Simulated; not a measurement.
**C: single-point calculation (part 2 of 2)**

C (slab, 24 atoms in the cell); DFT PBE, scalar-relativistic, plane waves, PAW, spin-polarised; cutoff 600 eV, 5×7×1 k-mesh, Gaussian smearing of 0.1 eV, collinear spins. The structure derives from an entry of the Crystallography Open Database. It belongs to a series of runs on one base structure; here: the slab alone at its places under the adsorbate.

Geometry of the input (Å; fractional positions):
```
5.0442  0.0000  0.0000
0.0000  3.5668  0.0000
0.0000  0.0000  28.2653
C  0.2500  0.0000  0.3538
C  0.7500  0.0000  0.3538
C  0.0000  0.2500  0.3538
C  0.5000  0.2500  0.3538
C  0.0000  0.5000  0.3984
C  0.5000  0.5000  0.3984
C  0.2500  0.7500  0.3984
C  0.7500  0.7500  0.3984
C  0.2500  0.0000  0.4430
C  0.7500  0.0000  0.4430
C  0.0000  0.2500  0.4430
C  0.5000  0.2500  0.4430
C  0.0003  0.5006  0.4874
C  0.4997  0.5006  0.4874
C  0.2500  0.7495  0.4878
C  0.7500  0.7485  0.4877
C  0.2500  0.0086  0.5339
C  0.7500  0.0030  0.5325
C  -0.0012  0.2442  0.5330
C  0.5012  0.2442  0.5330
C  0.0034  0.5227  0.5720
C  0.4966  0.5227  0.5720
C  0.2500  0.7166  0.5733
C  0.7500  0.7403  0.5756
```

```
SCF converged after 24 iterations
an eigenvalue changed by more than its tolerance at an iteration that met the thresholds in force, so the SCF went on 1 time: the last check found none over its tolerance
Magnetization: 0.0001 μB (48.0001 up, 47.9999 down)
Absolute magnetization: 4.6365 μB (∫|ρ↑−ρ↓|, with the PAW one-centre terms)
Spin contamination: 1.8180 ħ² per cell (⟨S²⟩ above its minimum at these occupations)
Per-site moments (μB) at R_I (Å): [(0.2781656219882093, 0.6370937435018922), (0.2780931006369609, 0.6370937435018922), (-0.2775624039916977, 0.6370937435018922), (-0.27756240399169735, 0.6370937435018922), (0.03407980125845033, 0.6370937435018915), (0.03407980125845034, 0.6370937435018915), (-0.0340532873050495, 0.6370937435018915), (-0.03397845493587063, 0.6370937435018915), (0.017548419598336758, 0.6370937435018915), (0.017351862237884482, 0.6370937435018915), (-0.01773151820078041, 0.6355160668072017), (-0.017731518200780404, 0.6355160668072017), (0.018163293986019447, 0.6355160668072017), (0.018163293986019464, 0.6355160668072017), (-0.015550588969667378, 0.6357032783157195), (-0.01476425426694129, 0.6358252266597354), (0.028380147412503404, 0.6271453931056301), (0.02591216768470963, 0.6277309135297056), (-0.02408255446387133, 0.6116740412442764), (-0.024082554463871322, 0.6116740412442764), (0.16991248812020834, 0.5872374319164886), (0.16991248812020826, 0.5872374319164886), (-0.15023480764545752, 0.5872374319164886), (-0.21356926779454247, 0.6183579672411598)]
Free energy (F): -6006.240123 eV
Harris-Foulkes:  -6006.240123 eV  (|F-HF|=4.20e-9)
Internal energy: -6006.238991 eV  (E = F + TS)
E sigma→0 (E₀):  -6006.239557 eV
Entropy (-TS):   -0.001132 eV (-0.047 meV/atom)
Fermi energy:    -0.294719 eV
Dipole field:    D = 0.004045 V/Å  (p = 0.011369 e·Å, saw-weighted, corrected)
Work function:   Φ+ = 5.3666 eV   Φ− = 5.4809 eV
Levels:          The Fermi level and band energies are counted from a zero that moves with the ramp; work functions are not
--- Per-component energies (eV) ---
  E_band       = -894.849601
  E_kinetic    = 2180.667143
  E_local      = -119324.172401  (includes V_loc(G=0)·N_el)
  E_nonlocal   = 643.070774
  E_hartree    = 58598.307363
  E_xc         = -1156.093584
  E_vxc        = -1433.409798  (∫ρ·V_xc dr)
  E_paw        = -2379.451802  (= ΣΔE_a)
  E_vpaw       = -157.604736  (= ΣTr[D̂ρ^β])
  E_aug_tail   = 0.000031  (compensation charges beyond the density's cutoff)
  E_efield     = 0.000023  (sawtooth field / dipole correction)
  E_vefield    = -0.001479  (∫n·V_field dr)
  E_ewald      = 55431.433461
  E_smearing   = -0.001132  (= −TS)
  E_closure    = -0.000000  (closes the sum)
  Σ components = -6006.240123   (vs F -6006.240123, Δ=0.00e0)
--- Forces (eV/Å), atoms counted from 1 ---
  atom   1  C      0.00000000     4.03236979     1.01865498
  atom   2  C      0.00000000     4.02803436     1.01106926
  atom   3  C     -0.00218439    -4.02811801     1.00515753
  atom   4  C      0.00218439    -4.02811801     1.00515753
  atom   5  C     -0.00066421     0.92924805    -1.08414907
  atom   6  C      0.00066421     0.92924805    -1.08414907
  atom   7  C     -0.00000000    -0.94477731    -1.04521379
  atom   8  C     -0.00000000    -0.92195428    -1.05576787
  atom   9  C      0.00000000     0.40951108     0.18796571
  atom  10  C      0.00000000     0.38131438     0.08175921
  atom  11  C      0.03765135    -0.43017923     0.02536981
  atom  12  C     -0.03765135    -0.43017923     0.02536981
  atom  13  C      0.00946988     0.15057381     0.13087856
  atom  14  C     -0.00946988     0.15057381     0.13087856
  atom  15  C     -0.00000000    -0.02582322    -0.06377940
  atom  16  C     -0.00000000    -0.13567082    -0.07222642
  atom  17  C     -0.00000000    -0.04391071    -0.06075547
  atom  18  C      0.00000000     0.57953636     1.06505345
  atom  19  C      0.07296769    -0.57510442     0.23778707
  atom  20  C     -0.07296769    -0.57510442     0.23778707
  atom  21  C     -1.47742219     1.03176345     0.29362716
  atom  22  C      1.47742219     1.03176345     0.29362716
  atom  23  C     -0.00000000     0.41968679    -0.55409303
  atom  24  C     -0.00000000    -1.93467032    -1.72996538
  max |Σ_I F_I| component: 4.34e-5 eV/Å
--- Band table (eV; the first three rows and the last of 24) ---
  k-point 0 ↑: bands = ["-21.9817", "-20.6180", "-18.4753", "-17.5739", "-17.5094", "-16.2861", "-16.2284", "-15.8067", "-14.2065", "-14.2049", "-13.8033", "-13.5114", "-13.2780", "-12.0064", "-11.7290", "-11.6967", "-9.9701", "-9.9410", "-9.8790", "-9.5525", "-9.4941", "-9.4701", "-8.9825", "-8.3633", "-8.2748", "-7.7923", "-7.6590", "-7.2331", "-7.1412", "-7.0528", "-7.0285", "-6.9003", "-6.6759", "-6.4787", "-6.3427", "-6.0966", "-5.2647", "-5.1987", "-4.6211", "-4.3684", "-3.6814", "-3.0822", "-1.9520", "-1.7327", "-1.7014", "-1.4224", "-1.1400", "-0.3676", "-0.2217", "0.2180", "1.3691", "2.5127", "4.2132", "4.4749", "4.6534", "4.6922", "4.7126", "4.9606", "4.9793", "5.2538", "5.3148", "5.3278", "5.6556", "5.8857", "6.5276", "6.5501", "6.7071", "6.7430", "6.8121", "7.0013", "7.0322", "7.6978", "7.9320"]
  k-point 1 ↑: bands = ["-21.7948", "-20.4363", "-18.3093", "-17.4148", "-17.3485", "-16.1348", "-16.0824", "-15.7546", "-15.5216", "-14.6850", "-14.0738", "-14.0524", "-11.8310", "-11.7214", "-11.6905", "-11.4481", "-11.0121", "-10.9991", "-10.9298", "-10.4674", "-10.3996", "-8.7802", "-8.1746", "-7.8570", "-7.8320", "-7.6126", "-7.4953", "-7.4949", "-7.0018", "-6.9349", "-6.8545", "-6.4734", "-6.3793", "-6.2256", "-6.0103", "-5.9493", "-5.1806", "-5.1042", "-4.5386", "-4.2505", "-3.8000", "-3.1599", "-2.2664", "-1.6439", "-1.6328", "-1.2814", "-1.2073", "-0.6606", "-0.0821", "0.3130", "1.1682", "1.9353", "4.1922", "4.8060", "4.8801", "4.8981", "4.9211", "5.4253", "5.4411", "5.5042", "5.5838", "5.9020", "5.9458", "6.3997", "6.4827", "6.7631", "6.8148", "6.8280", "6.9983", "7.0785", "7.0954", "7.8820", "8.3967"]
  k-point 2 ↑: bands = ["-21.2367", "-19.8957", "-17.8302", "-17.4179", "-16.9676", "-16.8939", "-16.3155", "-15.7274", "-15.7124", "-15.5758", "-13.7186", "-13.6911", "-12.6044", "-12.6029", "-12.5151", "-11.9580", "-11.8851", "-11.6047", "-11.5257", "-11.3630", "-9.7605", "-9.2201", "-8.2864", "-8.1798", "-7.6423", "-7.5992", "-7.5180", "-6.5986", "-6.3882", "-6.3208", "-6.1926", "-5.7719", "-5.6617", "-5.6451", "-5.5186", "-5.4395", "-5.0128", "-4.9098", "-4.3248", "-4.2343", "-3.4659", "-3.2659", "-3.1324", "-2.5012", "-1.4538", "-1.2292", "-0.9492", "-0.6718", "0.2053", "0.4926", "0.6158", "1.0086", "4.3649", "5.4574", "5.5964", "5.7611", "5.8924", "5.9185", "6.1312", "6.2240", "6.2798", "6.3296", "6.7163", "7.0204", "7.2483", "7.3093", "7.5063", "7.6808", "7.6944", "7.9813", "7.9818", "8.1812", "8.3539"]
  k-point 11 ↓: bands = ["-19.5987", "-18.7291", "-18.4116", "-18.2178", "-17.5686", "-17.3765", "-17.0828", "-16.4086", "-16.2592", "-15.5886", "-15.4884", "-14.7143", "-12.1235", "-11.5558", "-11.4870", "-11.3839", "-11.0121", "-10.3121", "-10.2228", "-9.4304", "-9.3590", "-9.2254", "-8.6424", "-8.4846", "-8.2135", "-8.0776", "-7.8199", "-7.7685", "-7.4778", "-6.9965", "-6.6302", "-6.0308", "-5.8001", "-5.6173", "-5.3651", "-5.3162", "-5.1757", "-4.8424", "-4.5302", "-4.3900", "-4.2570", "-3.9162", "-3.8540", "-3.5572", "-1.2707", "-1.1902", "-1.1687", "-1.0080", "0.4802", "0.5587", "0.8034", "1.0683", "6.7198", "6.8050", "6.9386", "7.0583", "7.1865", "7.3215", "7.5646", "7.6227", "7.8117", "7.8384", "7.9648", "8.0882", "8.1434", "8.1995", "8.3103", "8.3998", "8.5339", "8.6680", "8.7414", "8.8401", "8.9278"]
--- Löwdin populations: 24 sites ---
  site symbol       q [e]    m [muB]
     0      C      3.9830     0.7029
     1      C      3.9832     0.7027
     2      C      3.9840    -0.7015
     3      C      3.9840    -0.7015
     4      C      3.9647     0.0743
     5      C      3.9647     0.0743
     6      C      3.9653    -0.0743
     7      C      3.9652    -0.0741
     8      C      3.9825     0.0313
     9      C      3.9827     0.0309
    10      C      3.9834    -0.0318
    11      C      3.9834    -0.0318
    12      C      3.9860     0.0331
    13      C      3.9860     0.0331
    14      C      3.9928    -0.0284
    15      C      3.9904    -0.0264
    16      C      3.9572     0.0580
    17      C      3.9601     0.0581
    18      C      3.9670    -0.0522
    19      C      3.9670    -0.0522
    20      C      3.9513     0.4819
    21      C      3.9513     0.4819
    22      C      3.9909    -0.4257
    23      C      4.0156    -0.5635
  spilling = 0.005815 (of n_electrons = 96.000000)
```

**File populations.tsv**
```
# site	symbol	l	j	q_up	q_dn
# orbitals = lowdin
# n_electrons = 96.000000
# spilling = 0.005815
0	C	0_2S	-	0.575300	0.480907
0	C	1_2P	-	1.767682	1.159135
1	C	0_2S	-	0.575262	0.481032
1	C	1_2P	-	1.767679	1.159256
2	C	0_2S	-	0.481254	0.575237
2	C	1_2P	-	1.159977	1.767521
3	C	0_2S	-	0.481254	0.575237
3	C	1_2P	-	1.159977	1.767521
4	C	0_2S	-	0.484326	0.470550
4	C	1_2P	-	1.535163	1.474636
5	C	0_2S	-	0.484326	0.470550
5	C	1_2P	-	1.535163	1.474636
6	C	0_2S	-	0.470542	0.484256
6	C	1_2P	-	1.474998	1.535548
7	C	0_2S	-	0.470516	0.484153
7	C	1_2P	-	1.475031	1.535488
8	C	0_2S	-	0.479473	0.474160
8	C	1_2P	-	1.527405	1.501465
9	C	0_2S	-	0.479359	0.474143
9	C	1_2P	-	1.527468	1.501751
10	C	0_2S	-	0.473202	0.478436
10	C	1_2P	-	1.502621	1.529168
11	C	0_2S	-	0.473202	0.478436
11	C	1_2P	-	1.502621	1.529168
12	C	0_2S	-	0.483860	0.477371
12	C	1_2P	-	1.525691	1.499110
13	C	0_2S	-	0.483860	0.477371
13	C	1_2P	-	1.525691	1.499110
14	C	0_2S	-	0.480894	0.486330
14	C	1_2P	-	1.501262	1.524265
15	C	0_2S	-	0.476155	0.480603
15	C	1_2P	-	1.505841	1.527808
16	C	0_2S	-	0.482088	0.470087
16	C	1_2P	-	1.525540	1.479495
17	C	0_2S	-	0.478470	0.467327
17	C	1_2P	-	1.530630	1.483708
18	C	0_2S	-	0.464514	0.474174
18	C	1_2P	-	1.492882	1.535428
19	C	0_2S	-	0.464514	0.474174
19	C	1_2P	-	1.492882	1.535428
20	C	0_2S	-	0.506804	0.464159
20	C	1_2P	-	1.709769	1.270536
21	C	0_2S	-	0.506804	0.464159
21	C	1_2P	-	1.709769	1.270536
22	C	0_2S	-	0.459037	0.502933
22	C	1_2P	-	1.323553	1.705406
23	C	0_2S	-	0.474148	0.550585
23	C	1_2P	-	1.251873	1.738969
```

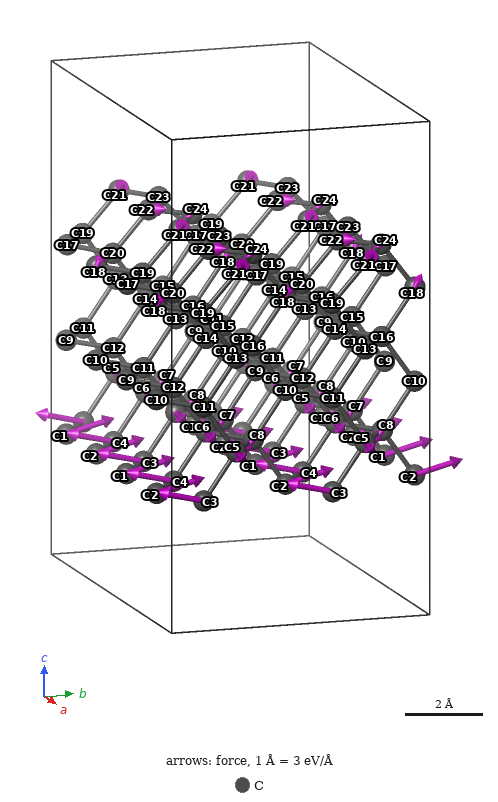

Forces on the atoms as pink arrows (ball-and-stick view of the 2 × 2 repeat of the cell, with the vacuum cut short, seen slightly off an axis; atoms are numbered from 1 in the order of the input); the smallest are left out. The largest act on C1 (4.16 eV/Å); C2, C3, C4 (4.15 eV/Å); C24 (2.60 eV/Å); C21, C22 (1.83 eV/Å), among others. The geometry is not a stationary point of this energy.

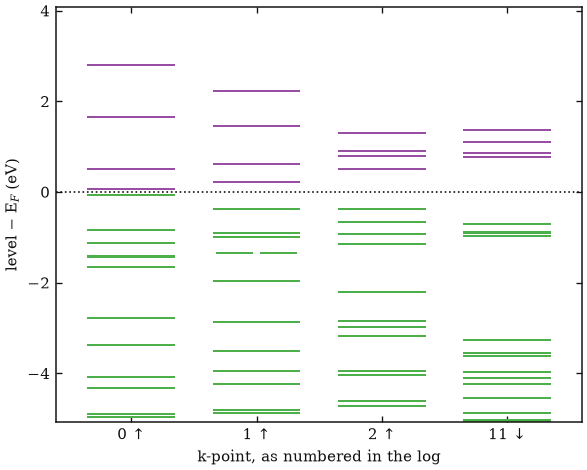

Kohn–Sham levels near the Fermi level (dotted) at the few k-points that the log prints; levels within 0.02 eV of each other stand side by side. Among these points the highest filled and lowest empty levels are 0.15 eV apart, which is the gap on the mesh.

**Summary**

```tsv
quantity	value
outcome	converged
electrons treated	96
free energy	−6006.2401 eV
vacuum level above the Fermi level, top face	5.37 eV
vacuum level above the Fermi level, bottom face	5.48 eV
Fermi energy	−0.295 eV
gap on the k-point mesh	0.15 eV
net moment of the cell	0.00 μB
integrated absolute moment	4.64 μB
vacuum level above the Fermi level (upper face)	5.37 eV
largest force (length of the vector)	4.159 eV/Å
wall time	1.7 min (CPU time 6.7 min)
peak memory	2.2 GiB
```

Hardware used: 4 threads of Arm Neoverse V2. The host was shared, and the program was a development build.
